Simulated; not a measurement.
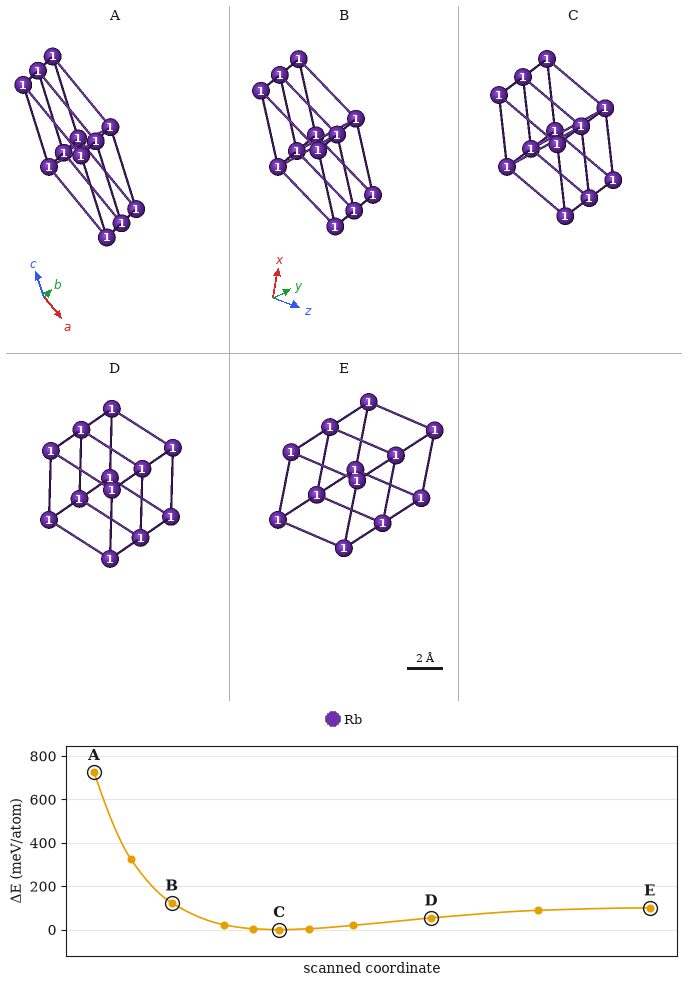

Frames of a one-coordinate scan of crystalline Rb (Im-3m). x, y and z are the Cartesian axes of the input. Style: ball-and-stick. Shown: the cell of the calculation, repeated 1 × 2 × 1 with one cell outlined, slightly off an axis.

Theory: DFT PBEsol, scalar-relativistic, plane waves, PAW. Settings: plane-wave cutoff 420 eV; k-point mesh 14 × 14 × 14; occupations gaussian; smearing width 0.15 eV; no spin polarisation. Energies (free energies at the smearing named) are counted from the cell as listed in its source, which wasn't relaxed.

Q: Which coordinate changes from frame to frame?

A: The ratio of the cell's length along [111] to its lengths across, counted as 1 for the reference, is changed at fixed volume (a trigonal path), with the atoms kept at their fractional coordinates. In the frames the relative ratio is 0.50 (A), 0.71 (B), 1.00 (C), 1.41 (D), 2.00 (E). The lowest computed point lies at the relative ratio 1.00 (0 meV/atom). The distortion takes the space group from Im-3m to R-3m, except for Pm-3m at 2.00. At the relative ratio 2.00 the cell of the drawing goes a 4.860 → 4.454 Å, b 4.860 → 4.454 Å, c 4.860 → 4.454 Å, α 109.5° → 90.0°, β 109.5° → 90.0°, γ 109.5° → 90.0°.

Timing: 11 of the runs behind this (PBEsol single point) needed 5 to 18 s of wall time each (median 13 s), on one thread of Arm Neoverse V1. Launch command: `dft run input.yaml --threads 1 --pin off --max-ram 2560MiB --backend cpu --events-out ev --progress --plain --runs-dir out`. The hosts were shared, so the times are rough. The program was a development build.
